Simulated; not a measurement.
# LaBi2ClO4: what the fields show

The calculation's input:

```
crystal:
  lattice:
    - [4.0413885064, 0.0, 0.0]
    - [0.0, 4.0413885064, 0.0]
    - [0.0, 0.0, 9.4560041503]
  atoms:
    - { symbol: Bi, position: [0.5, 0.5, 0.721623] }
    - { symbol: Bi, position: [0.5, 0.5, 0.278377] }
    - { symbol: La, position: [0.0, 0.0, 0.0] }
    - { symbol: Cl, position: [0.0, 0.0, 0.5] }
    - { symbol: O, position: [0.5, 0.0, 0.838344] }
    - { symbol: O, position: [0.5, 0.0, 0.161656] }
    - { symbol: O, position: [0.0, 0.5, 0.838344] }
    - { symbol: O, position: [0.0, 0.5, 0.161656] }
hamiltonian:
  xc: pbesol
  pseudopotentials: { kind: paw }
kpoints:
  mp_grid: { grid: [7, 7, 3] }
scf:
  occupations: { method: fermi_dirac, width: 0.05 }
output:
  forces: true
  stress: true
  eigenvalues: true
  write_density: true
  write_potential: true
  elf: true
  volumetric_format: npy
```

Run with:

```sh
dft run input.yaml --threads 4 --pin off --max-ram 11264MiB --backend cpu --events-out ev --progress --plain --runs-dir out
```

Below, planes, directions and counts refer to the conventional cell (a = 4.04 Å, b = 4.04 Å, c = 9.46 Å, α = 90.00°, β = 90.00°, γ = 90.00°).

Space group P4/mmm; a cell that goes back to a database of computed crystals (as listed there, or changed since), not necessarily the ambient phase; not relaxed (largest force 0.8 eV/Å); computed pressure about −8 GPa in this cell.

These are results of Kohn-Sham DFT of a periodic cell, PBEsol, built-in PAW, not measurements.

Core electrons are frozen (PAW), and the valence fields are smoothed inside the atomic spheres.

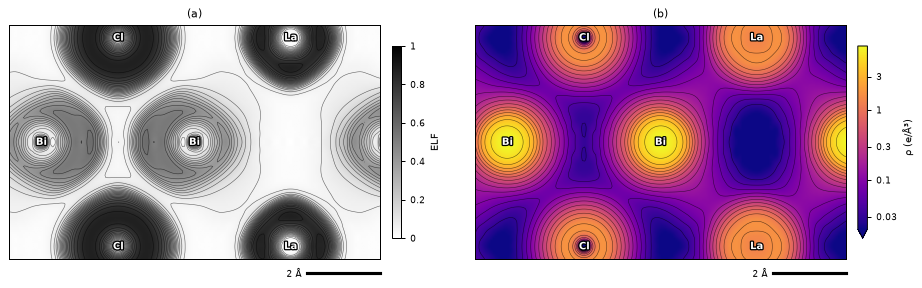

Figure 1. (a) electron localisation function; (b) valence electron density on the (110) plane of the conventional cell.

What do the fields say about this system?

Answer. The plane passes through Bi, La and Cl nuclei. Bi–Cl (3.54 Å): ρ is about 0.07 e/Å³ halfway; the ELF is about 0.05 at the midpoint (no shared electron pair shows on this line). Between the atoms the lowest density in this plane is 0.01 e/Å³. The features right at Bi and La lie inside the PAW spheres, where the map follows smoothed inner orbitals and isn't to be read closely.

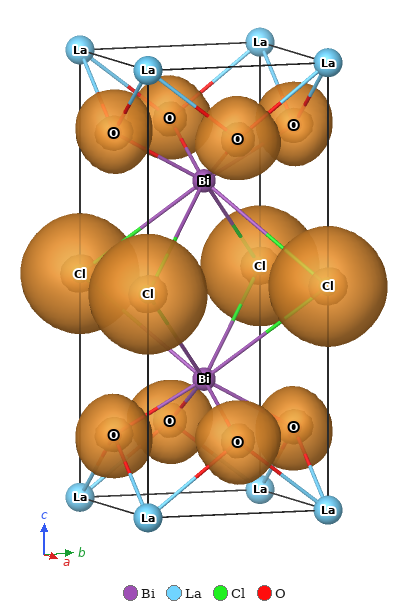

Figure 2. Isosurface of the electron localisation function at 0.7 (orange), seen slightly off an axis. Only the valence region is drawn (cores and ρ < 0.01 e/Å³ removed). Sticks mark near contacts.

Describe the localisation domains.

Answer. At this value the surface marks out one region wrapped around Cl (its valence shell) and four regions wrapped around O (the valence shell of each), counted in one cell of 8 atoms. Regions shared between cells count once.


Bi–O (2.30 Å): the ELF peaks at about 0.80 in the valence shell of O, 0.6 Å from its nucleus, and drops to about 0.25 between the two atoms (no shared electron pair shows on this line). La–O (2.53 Å): the ELF is about 0.20 at the midpoint: an ionic contact with no shared pair.

Does the calculation give a band gap?

Answer. It is gapped, with a Kohn–Sham gap of 1.3 eV at the computed k-points, an upper bound to the gap of this method.

Run time: the PBEsol single point behind this (8 atoms in its input) took 3.9 s (wall time) on 4 threads of Arm Neoverse V1, with a peak memory of 0.57 GiB. The host was shared, and the program was a development build.
